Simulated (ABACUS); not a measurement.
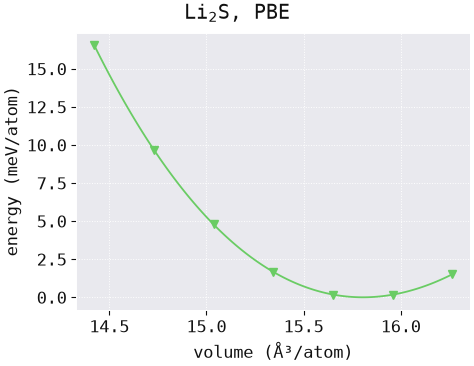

The picture above shows the energy against volume for Li₂S, space group Fm-3m (No. 225).

The given structure:
```yaml
crystal:
  lattice:
    - [0.00000, 2.84450, 2.84450]
    - [2.84450, 0.00000, 2.84450]
    - [2.84450, 2.84450, 0.00000]
  atoms:
    - { symbol: S, position: [0.00000, 0.00000, 0.00000] }
    - { symbol: Li, position: [0.75000, 0.75000, 0.75000] }
    - { symbol: Li, position: [0.25000, 0.25000, 0.25000] }
```

How it was computed, with ABACUS 3.10.1: DFT in plane waves or numerical atomic orbitals with pseudopotentials, no spin polarisation; energies at scaled volumes of the given cell, shape and fractions fixed, counted from the fit's minimum, third-order Birch-Murnaghan fit. Level: PBE.

| setting | value |
| --- | --- |
| k mesh | 8×8×8 |
| occupations | Fermi–Dirac |
| smearing width | 0.05 eV |
| potentials | PseudoDojo NC SR 0.4.1 PBE standard |
| wave cutoff | 1361 eV |
| density cutoff | 5442 eV |
| program settings | basis DZP |

From this curve and the settings, what does the calculation give for the pressure at the same points?

The pressure falls from 4.12 GPa at volume 14.42 Å³/atom to −1.03 GPa at 16.26 Å³/atom, and changes sign near 15.81 Å³/atom.

```json
{"volume (Å³/atom)": "14.42", "pressure (GPa)": "4.12"}
{"volume (Å³/atom)": "14.73", "pressure (GPa)": "3.05"}
{"volume (Å³/atom)": "15.04", "pressure (GPa)": "2.08"}
{"volume (Å³/atom)": "15.34", "pressure (GPa)": "1.19"}
{"volume (Å³/atom)": "15.65", "pressure (GPa)": "0.38"}
{"volume (Å³/atom)": "15.96", "pressure (GPa)": "-0.36"}
{"volume (Å³/atom)": "16.26", "pressure (GPa)": "-1.03"}
```

Note: home made orbitals.

Timing: 8 timed runs behind this (PBE equation of state; inputs of 3 atoms) took 2.9 to 22 s of wall time each (median 3.2 s), on 4 MPI ranks of Intel Xeon Platinum 8581C (Emerald Rapids). Launch command: `OMP_NUM_THREADS=1 mpirun -np 4 abacus > log`. The hosts were shared with other jobs, which can slow a run.
